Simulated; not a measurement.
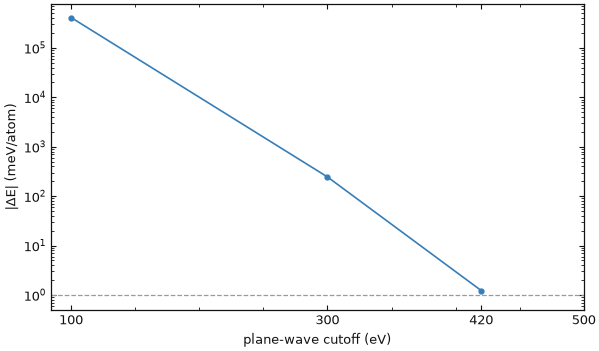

Scan of the plane-wave cutoff (density cutoff scaled with it).
AlCu$_{3}$ (Fm-3m, 4 atoms in the cell); DFT LDA, scalar-relativistic, plane waves, PAW; 12×12×12 k-mesh, Fermi–Dirac smearing of 0.15 eV.
ΔE is the free energy less its value at the largest setting, 500 eV.
Dashed lines or grey bands mark the tolerance: 1 meV/atom.

### What is enough for the free energy to 1 meV/atom?

The free energy at the last setting but one, 420 eV, is still more than 1 meV/atom from the largest setting's value, so the scan doesn't show it converged. It is off by 410000 meV/atom at 100 eV, 250 meV/atom at 300 eV and 1.2 meV/atom at 420 eV (always above it). The smaller bases give higher energies, which fall towards the limit as the basis grows.

Timing: 4 timed runs behind this (LDA phonon) needed 21 s to 1.7 min of wall time each, on one thread of Intel Xeon Platinum 8488C (Sapphire Rapids). The hosts were shared, and the program was a development build.
